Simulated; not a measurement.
Cell and atoms:

```
CELL_PARAMETERS angstrom
3.14950 0.00000 0.00000
-1.57475 2.72755 0.00000
0.00000 0.00000 6.64571
ATOMIC_POSITIONS crystal
Mo 0.00000 0.00000 0.00000
S 0.66667 0.33333 0.23576
S 0.66667 0.33333 0.76424
```

> Summarise the structure in words.

This is MoS2. Space group P-6m2 (No. 187), lattice primitive hexagonal. The cell has 3 atoms, namely 1 Mo, 2 S. About every Mo there are six S in a trigonal prismatic arrangement at 2.40 Å. Each S has three Mo in a trigonal pyramidal arrangement at 2.40 Å. Not all metal-metal contacts are counted. The bonds build MoS2 layers parallel to (001).

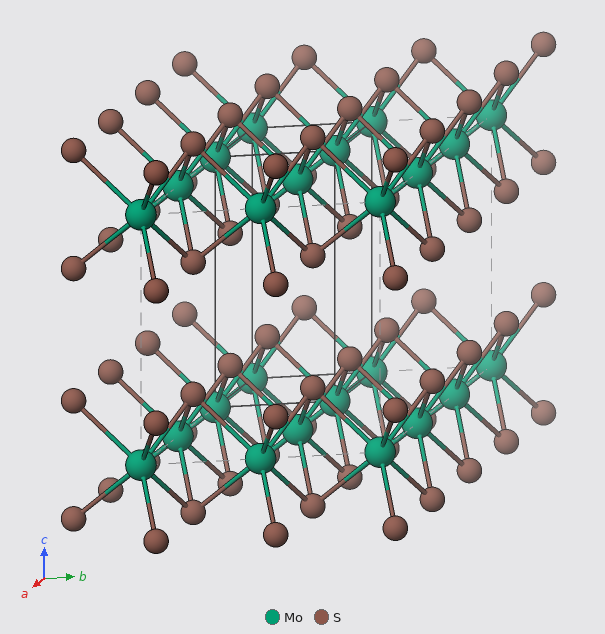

Shown here is a ball-and-stick view of the crystal, taken slightly off an axis. The conventional unit cell (solid box) is repeated to 3×2×1 cells. Some atoms of the next cells are drawn as well.

Its origin is a structure listed in the Materials Project. Earlier steps of the study may have refined or changed the cell and positions. It was run through an electronic-structure code as a DFT input.

Time and hardware: a run of the PBE+D3(BJ) single point behind this (36 atoms in its input) took 5.1 s of wall time on 4 threads of AMD EPYC 9R45 (Zen 5), with a peak memory of 1.6 GiB. The host was shared, so the time is rough. The program was a development build.
